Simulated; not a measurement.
A structure file:

```
Zr Ag
1.0
     3.46800    0.00000    0.00000
     0.00000    3.46800    0.00000
     0.00000    0.00000    6.60300
Zr Ag
2 2
Direct
  0.00000 0.50000 0.64500
  0.50000 0.00000 0.35500
  0.00000 0.50000 0.10500
  0.50000 0.00000 0.89500
```

> What does this file describe?

It has the composition ZrAg. Space group P4/nmm (No. 129), lattice primitive tetragonal. Cell content: 2 Zr, 2 Ag, that is 2 formula units. The coordination shell of Zr holds five Ag and four Zr (2.96 to 3.04 Å to Ag, 3.11 Å to Zr). Each Ag has five Zr and four Ag (2.96 to 3.04 Å to Zr, 2.82 Å to Ag). Some metal-metal contacts may not be counted. The bonds build a three-dimensional framework.

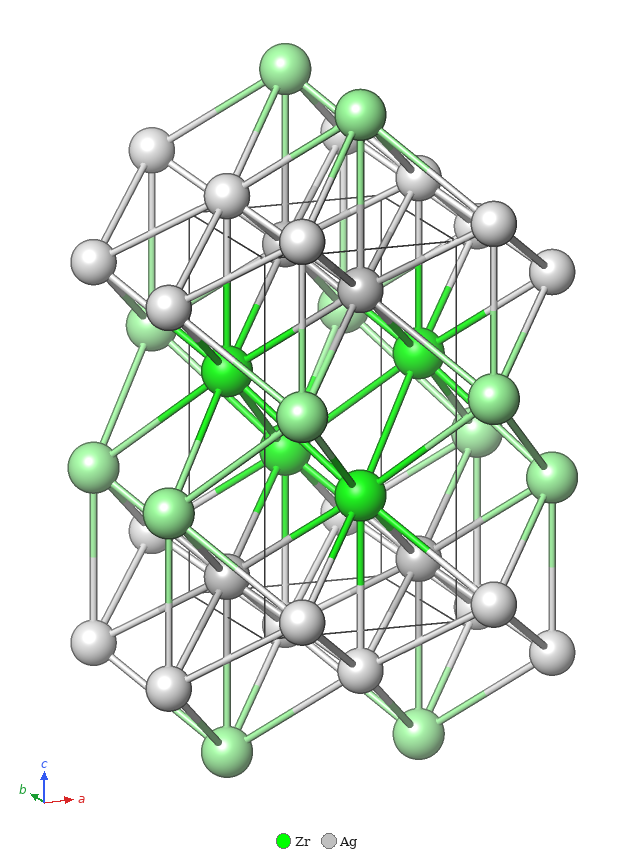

The image is a ball-and-stick drawing of a crystal, viewed slightly off an axis. Thin lines show the conventional unit cell, with boundary atoms drawn in all their periodic places. The first bonded neighbours in the surrounding cells are also shown, in fainter colours. Colours: zirconium green, silver light grey.

The structure comes from a structure as deposited in the Crystallography Open Database. Earlier steps of the study may have refined or changed the cell and positions. The program was used for an electronic-structure calculation on it.

Cost: the run behind this (4 atoms in its input) needed 42 s (wall time) on one thread (processor not recorded). The command was `dft run input.yaml --threads 1 --pin off --max-ram 3072MiB --backend cpu --events-out ev --progress --plain --runs-dir out`. The program was a development build.
